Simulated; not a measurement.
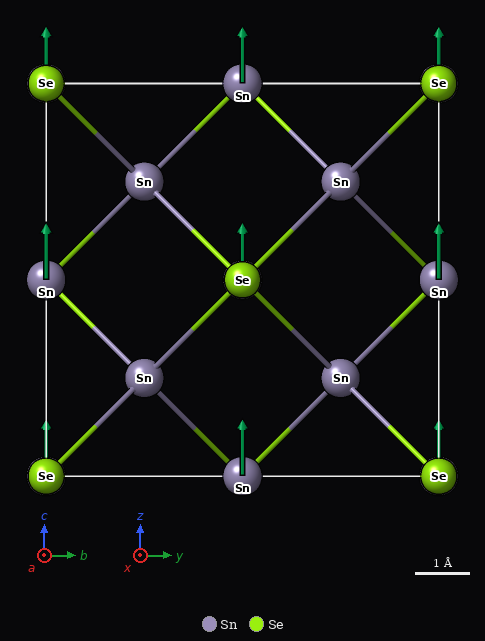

A crystal of Sn3Se (Fm-3m): Sn3 (one in each cell of 4 atoms) is moved along Cartesian [0 0 1], all else fixed. The picture shows the reference cell. The green arrows give the direction of positive displacement. Style: ball-and-stick. Shown: the conventional cell (4 times the calculation's cell), along the a axis. Lengths and directions refer to the drawn axes.

All numbers below come from DFT PBEsol, scalar-relativistic, plane waves, PAW. (plane-wave cutoff 420 eV; k-point mesh 12 × 12 × 12; occupations gaussian; smearing width 0.15 eV; no spin polarisation). Energies (free energies at the smearing named) are counted from the relaxed crystal.

```
CELL_PARAMETERS angstrom
0.00000 3.65819 3.65819
3.65819 0.00000 3.65819
3.65819 3.65819 0.00000
ATOMIC_POSITIONS crystal
Sn 0.25000 0.25000 0.25000
Sn 0.75000 0.75000 0.75000
Sn 0.50000 0.50000 0.50000
Se 0.00000 0.00000 0.00000
```

Question: Predict the energy profile (the displacement: −0.1000, −0.0667, −0.0333, 0.0000, 0.0167, 0.0333, 0.0500, 0.0667, 0.0833, 0.1000 Å).

Answer:
| displacement (Å) | energy change (meV/cell) |
| --- | --- |
| −0.1000 | 15.3 |
| −0.0667 | 6.8 |
| −0.0333 | 1.7 |
| 0.0000 | 0.0 |
| 0.0167 | 0.4 |
| 0.0333 | 1.7 |
| 0.0500 | 3.8 |
| 0.0667 | 6.8 |
| 0.0833 | 10.6 |
| 0.1000 | 15.3 |

Points that are alike by symmetry were computed once.

The lowest computed point lies at the displacement 0.00 Å (0.0 meV/cell). At the ends of the scan the energy is 15.3 meV/cell (−0.10 Å) and 15.3 meV/cell (0.10 Å). A fit over the points gives a curvature at zero of about 3.1 eV/Å². The well is symmetric. At the highest point the shortest interatomic distance is 3.11 Å, against 3.17 Å in the reference. The distortion takes the space group from Fm-3m to I4mm.

The computed profile (hollow markers are points alike by symmetry):

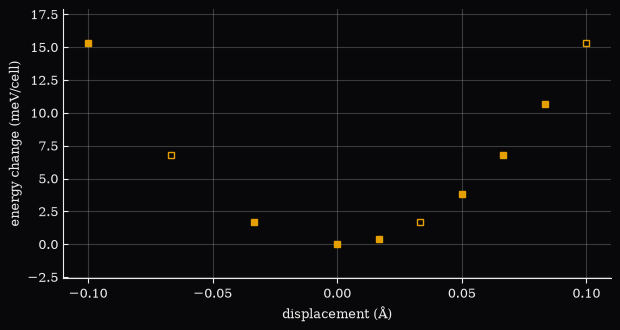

Timing: 7 of the runs behind this (PBEsol single point; inputs of 4 atoms) took 6.7 to 32 s of wall time each (median 24 s), on one thread of Intel Xeon 6975P-C (Granite Rapids). Launch command: `dft run input.yaml --threads 1 --pin off --max-ram 2560MiB --backend cpu --events-out ev --progress --plain --runs-dir out`. The hosts were shared, so the times are rough. The program was a development build.
